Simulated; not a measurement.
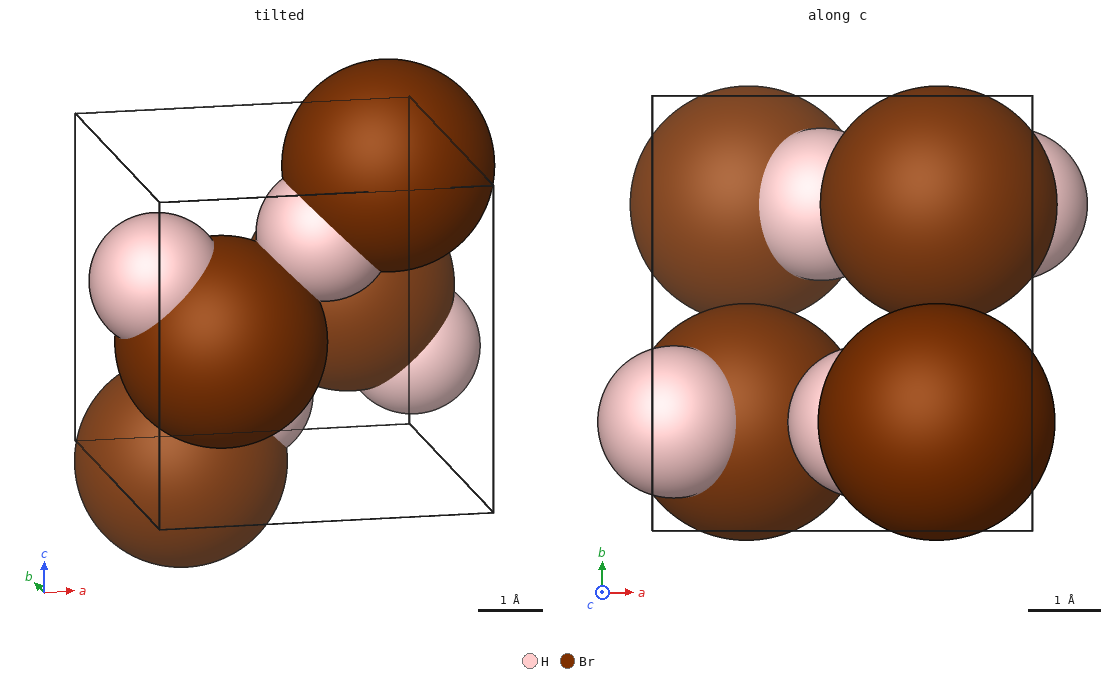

An orthographic space-filling view of the structure, slightly off an axis and along the c axis. Lines trace the edges of the conventional unit cell. Finite groups of bonded atoms are drawn whole.

HBr, space group Pnma (No. 62), a = 5.347 Å, b = 6.120 Å, c = 5.261 Å, α = 90.00°, β = 90.00°, γ = 90.00°. The cell started as a structure listed in the Materials Project. Earlier steps of the study may have refined or changed the cell and positions. It went into a calculation with the program.

This one geometry was computed with an electronic-structure code (DFT, plane waves, PAW) at five levels of theory: r2SCAN, PBE, PBE0, HSE06 and PBE with spin-orbit coupling.

How does the band gap change with the level of theory?

Answer. PBE with spin-orbit coupling: a gap of 4.54 eV, direct; PBE: a gap of 4.62 eV, direct; r2SCAN: a gap of 5.24 eV, direct; HSE06: a gap of 5.93 eV, direct; PBE0: a gap of 6.65 eV, direct.

Collect the results in a table.

Answer.
| level | cutoff (eV) | k-mesh of the run's cell | gap (eV) | pressure (GPa) |
| --- | --- | --- | --- | --- |
| r2SCAN | 500 | 6×6×4 | 5.24 | 0.6 |
| PBE | 420 | 6×6×4 | 4.62 | 1.7 |
| PBE0 | 420 | 4×4×2 | 6.65 | 0.9 |
| HSE06 | 420 | 4×4×2 | 5.93 | 1.0 |
| PBE with spin-orbit coupling | 420 | 6×6×4 | 4.54 | 1.7 |

Gaps are taken on the k-mesh or band path of each run.

Cost: 5 timed runs behind this (inputs of 8 atoms) took 11 to 62 s of wall time each (median 40 s), on 4 threads of Arm Neoverse V2. For example: r2SCAN single point, 11 s; PBE band structure, 13 s; PBE0 single point, 60 s; HSE06 single point, 62 s. This isn't a like-for-like benchmark. The hosts were shared, and the program was a development build.
